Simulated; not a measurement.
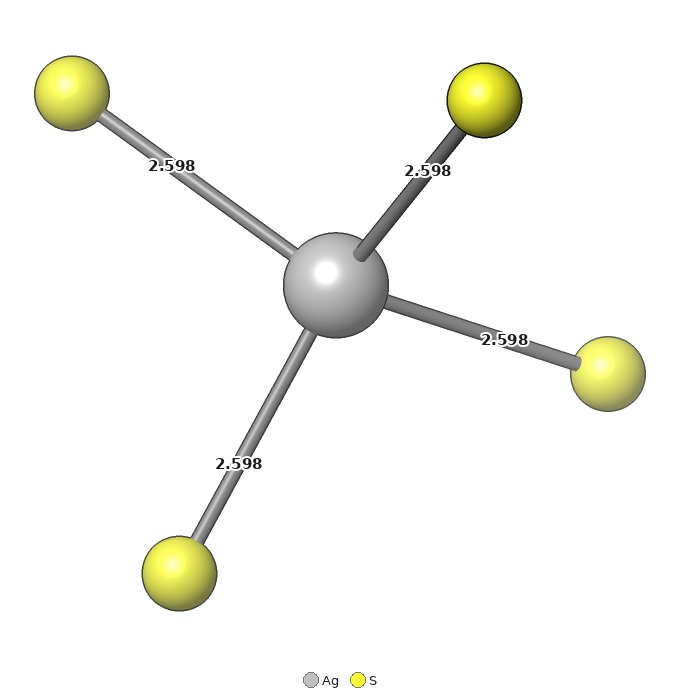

The surroundings of site Ag1 (at 0.500, 0.000, 0.750) in KAg₂PS₄ (I-42m), with bond lengths in Å.

The cell is taken from a calculation's input that goes back to an entry of the Crystallography Open Database (an earlier step may have relaxed or displaced it).

```xyz
16
Lattice="6.6471 0.0000 0.0000 0.0000 6.6471 0.0000 0.0000 0.0000 8.1693" Properties=species:S:1:pos:R:3 pbc="T T T"
K     0.0000    0.0000    4.0846
Ag    3.3236    0.0000    6.1270
Ag    0.0000    3.3236    6.1270
P     0.0000    0.0000    0.0000
S     1.2052    1.2052    1.1421
S     4.5287    2.1184    2.9426
S     2.1184    2.1184    5.2267
S     2.1184    4.5287    2.9426
K     3.3236    3.3236    0.0000
Ag    0.0000    3.3236    2.0423
Ag    3.3236    0.0000    2.0423
P     3.3236    3.3236    4.0846
S     4.5287    4.5287    5.2267
S     1.2052    5.4419    7.0272
S     5.4419    5.4419    1.1421
S     5.4419    1.2052    7.0272
```

Bond valence s = exp((R0 − d)/b), R0 fitted to published crystal structures with b = 0.37 Å; R0 in Å: Ag+–S 2.110.

> Calculate the bond-valence sum of Ag1 from the bonds drawn.

4 × 0.267 = 1.07 v.u., against a formal valence of 1: a close match.

Further R0 (Å): K+–S 2.580; P5+–S 2.124.

> And over the whole structure?

```json
{"site": "K1", "x, y, z": "0.000, 0.000, 0.500", "formal valence": "+1", "bond-valence sum": "1.17", "difference": "0.17"}
{"site": "Ag1", "x, y, z": "0.500, 0.000, 0.750", "formal valence": "+1", "bond-valence sum": "1.10", "difference": "0.10"}
{"site": "P1", "x, y, z": "0.000, 0.000, 0.000", "formal valence": "+5", "bond-valence sum": "4.88", "difference": "-0.12"}
{"site": "S1", "x, y, z": "0.181, 0.181, 0.140", "formal valence": "−2", "bond-valence sum": "2.06", "difference": "0.06"}
```

These sums include all anions within 5 Å. The global instability index (root mean square of the differences over all atoms) is 0.10 v.u.: little strain. The cell was not relaxed for this table, and a volume that is off by a few per cent shifts all sums together.

Cost: the PBEsol single point behind this (16 atoms in its input) took 7 s on 4 threads (processor not recorded). Launch command: `dft run input.yaml --threads 4 --pin off --max-ram 5120MiB --backend cpu --events-out ev --progress --plain --runs-dir out`. The program was a development build.
